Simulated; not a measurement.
System: Ta₂O₅, space group Pbam (No. 55).

The given structure:
```xyz
14
Lattice="6.1955 0.0000 0.0001 0.0000 3.7869 0.0000 0.0000 0.0000 7.3264" Properties=species:S:1:pos:R:3 pbc="T T T"
Ta   -0.1276    0.0000   -0.0875
Ta    0.1940    0.0000    3.5757
Ta    3.2917    0.0000    1.6658
Ta    2.9701    0.0000    5.3290
O    -0.2869    1.8935   -0.3695
O     0.3534    1.8935    3.2938
O     3.4510    1.8935    1.9478
O     2.8109    1.8935    5.6111
O     1.5820    0.0000    0.7893
O     5.3645    0.0000    1.8125
O     4.6799    0.0000    4.4525
O     2.2668    0.0000    3.4292
O     0.8974    0.0000    5.4757
O     3.9952    0.0000    7.0924
```

Input of one of the runs behind the figure:
```
crystal:
  lattice:
    - [6.2273640003, 0.0, 0.0]
    - [0.0, 3.875383, 0.0]
    - [-0.0001327687, 0.0, 7.4248739991]
  atoms:
    - { symbol: Ta, position: [0.002232, 0.0, 0.000283] }
    - { symbol: Ta, position: [0.002759, 0.0, 0.50068] }
    - { symbol: Ta, position: [0.534189, 0.0, 0.250328] }
    - { symbol: Ta, position: [0.470802, 0.0, 0.750313] }
    - { symbol: O, position: [0.008574, 0.5, 0.001155] }
    - { symbol: O, position: [0.008883, 0.5, 0.499089] }
    - { symbol: O, position: [0.56989, 0.5, 0.250488] }
    - { symbol: O, position: [0.441352, 0.5, 0.750515] }
    - { symbol: O, position: [0.318765, 0.0, 0.063494] }
    - { symbol: O, position: [0.880461, 0.0, 0.250437] }
    - { symbol: O, position: [0.695155, 0.0, 0.568296] }
    - { symbol: O, position: [0.320253, 0.0, 0.438689] }
    - { symbol: O, position: [0.127957, 0.0, 0.750441] }
    - { symbol: O, position: [0.693729, 0.0, 0.933793] }
basis:
  ecutwfc: 420
kpoints:
  mp_grid: { grid: [6, 8, 4] }
hamiltonian:
  xc: pbesol
scf:
  occupations: { method: gaussian, width: 0.02 }
output:
  forces: true
  stress: true
  eigenvalues: true
  write_density: true
  write_potential: true
  elf: true
  volumetric_format: npy
relax:
  adjacent_minimum: "off"
  f_tol: 0.005
  max_steps: 80
  cell: { stress_tol: 0.05 }
```

Command:
```bash
dft run input.yaml --threads 4 --pin off --max-ram 10240MiB --backend cpu --events-out ev --progress --plain --runs-dir out
```

Calculation: third-order Birch-Murnaghan fit to density functional energies at scaled volumes of the given relaxed cell, shape and atoms relaxed at each volume (as far as symmetry leaves them free); energies count from the fitted minimum; plane waves with PAW datasets, Γ-centred k mesh. Level: PBEsol, no spin polarisation.

```csv
setting,value
wave cutoff,420 eV
k mesh,6×8×4
occupations,Gaussian
smearing width,0.02 eV
```

Describe the result: the energy above the minimum and pressure against volume. The volume takes the values 10.805, 11.173, 11.541, 11.910, 12.278, 12.646, 13.015, 13.506 Å³/atom.

A third-order Birch–Murnaghan fit gives V0 = 12.28 Å³/atom, B0 = 174 GPa and B′ = 4.2. The energy above the minimum is 120.2 meV/atom at volume 10.805 Å³/atom and 55.6 meV/atom at 13.506 Å³/atom; the lowest computed point is at volume 12.278 Å³/atom (−0.9 meV/atom), in a single well. The pressure falls from 28.20 GPa at volume 10.805 Å³/atom to −10.56 GPa at 13.506 Å³/atom, and changes sign near 12.28 Å³/atom.

```json
{"volume (Å³/atom)": "10.805", "energy above the minimum (meV/atom)": "120.2", "pressure (GPa)": "28.20"}
{"volume (Å³/atom)": "11.173", "energy above the minimum (meV/atom)": "64.9", "pressure (GPa)": "20.09"}
{"volume (Å³/atom)": "11.541", "energy above the minimum (meV/atom)": "27.4", "pressure (GPa)": "12.75"}
{"volume (Å³/atom)": "11.910", "energy above the minimum (meV/atom)": "5.9", "pressure (GPa)": "6.05"}
{"volume (Å³/atom)": "12.278", "energy above the minimum (meV/atom)": "-0.9", "pressure (GPa)": "-0.01"}
{"volume (Å³/atom)": "12.646", "energy above the minimum (meV/atom)": "5.5", "pressure (GPa)": "-5.44"}
{"volume (Å³/atom)": "13.015", "energy above the minimum (meV/atom)": "23.2", "pressure (GPa)": "-9.70"}
{"volume (Å³/atom)": "13.506", "energy above the minimum (meV/atom)": "55.6", "pressure (GPa)": "-10.56"}
```

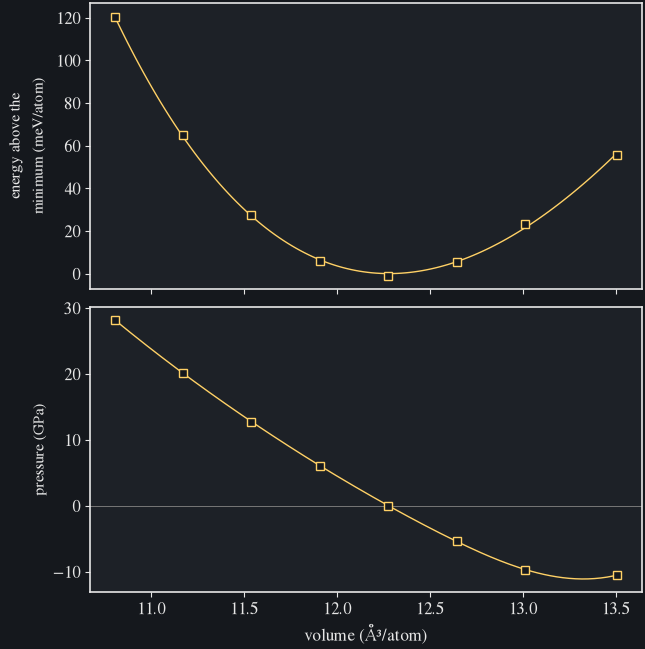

Keep in mind: poor fit; structure snapped to symmetry.

Wall times with 14 atoms in the input, where recorded: PBEsol fixed-volume relaxation (7 runs), 37 to 79 s each; PBEsol cell relaxation, 3.6 min. They ran on 4 threads of virtual AMD Turin (Zen 5). Each time covers all that its run computed. The hosts were shared, so the times are rough. The program was a development build.
